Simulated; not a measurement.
C

The calculation's input:

```
crystal:
  lattice:
    - [2.5221, 0.0, 0.0]
    - [-1.26105, 2.1842026709, 0.0]
    - [0.0, 0.0, 8.2371]
  atoms:
    - { symbol: C, position: [0.6666666667, 0.3333333333, 0.84375] }
    - { symbol: C, position: [0.3333333333, 0.6666666667, 0.34375] }
    - { symbol: C, position: [0.6666666667, 0.3333333333, 0.65625] }
    - { symbol: C, position: [0.3333333333, 0.6666666667, 0.15625] }
    - { symbol: C, position: [0.0, 0.0, 0.90625] }
    - { symbol: C, position: [0.0, 0.0, 0.40625] }
    - { symbol: C, position: [0.0, 0.0, 0.59375] }
    - { symbol: C, position: [0.0, 0.0, 0.09375] }
hamiltonian:
  xc: hse06
  pseudopotentials: { kind: paw }
kpoints:
  mp_grid: { grid: [8, 8, 2] }
  band_path:
    path:
      - [[0.0, 0.0, 0.0], [0.5, 0.0, 0.0], [0.3333333333, 0.3333333333, 0.0], [0.0, 0.0, 0.0], [0.0, 0.0, 0.5], [0.5, 0.0, 0.5], [0.3333333333, 0.3333333333, 0.5], [0.0, 0.0, 0.5]]
      - [[0.5, 0.0, 0.5], [0.5, 0.0, 0.0]]
      - [[0.3333333333, 0.3333333333, 0.0], [0.3333333333, 0.3333333333, 0.5]]
    npoints: 4
scf:
  occupations: { method: fermi_dirac, width: 0.05 }
  n_extra_bands: 20
output:
  forces: true
  stress: true
  eigenvalues: true
  fatbands: false
  write_density: true
  write_potential: true
  elf: true
  volumetric_format: npy
```

Below, planes, directions and counts refer to the conventional cell (a = 2.52 Å, b = 2.52 Å, c = 8.24 Å, α = 90.00°, β = 90.00°, γ = 120.00°).

Space group P6₃/mmc; not relaxed (largest force 0.3 eV/Å); computed pressure about −8 GPa in this cell.

Method: Kohn-Sham DFT of a periodic cell, HSE06, built-in PAW.

What will maps of the valence pseudo-density and electron localisation function show?

Answer. C–C (1.54 Å): the density is about 1.7 e/Å³ at the midpoint; the ELF peaks at about 0.95 between the atoms (localised, covalent bonding).

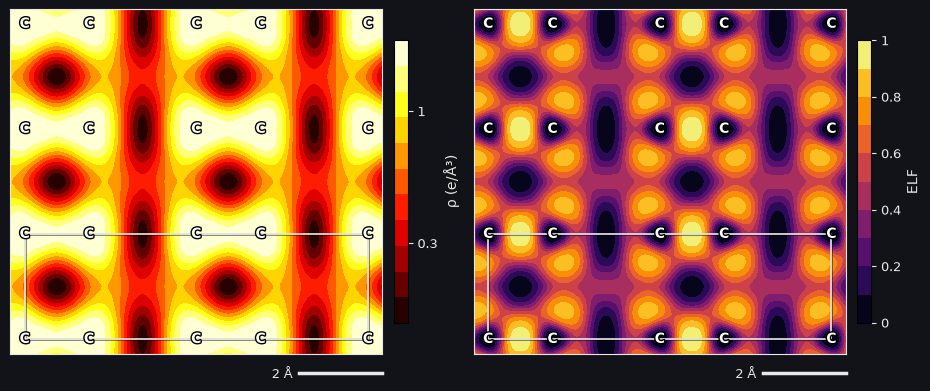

Computed valence pseudo-density and electron localisation function on the (11̄0) plane of the conventional cell, in this order. Atoms just off the plane (C, 0.7 Å away) can leave unmarked features too.

Core electrons are frozen (PAW), and the valence fields are smoothed inside the atomic spheres.

A run of the HSE06 band structure behind this (8 atoms in its input) took 48 s of wall time on one NVIDIA H100 GPU, with 2 threads of AMD EPYC 7R13 (Zen 3). The host was shared, and the program was a development build.
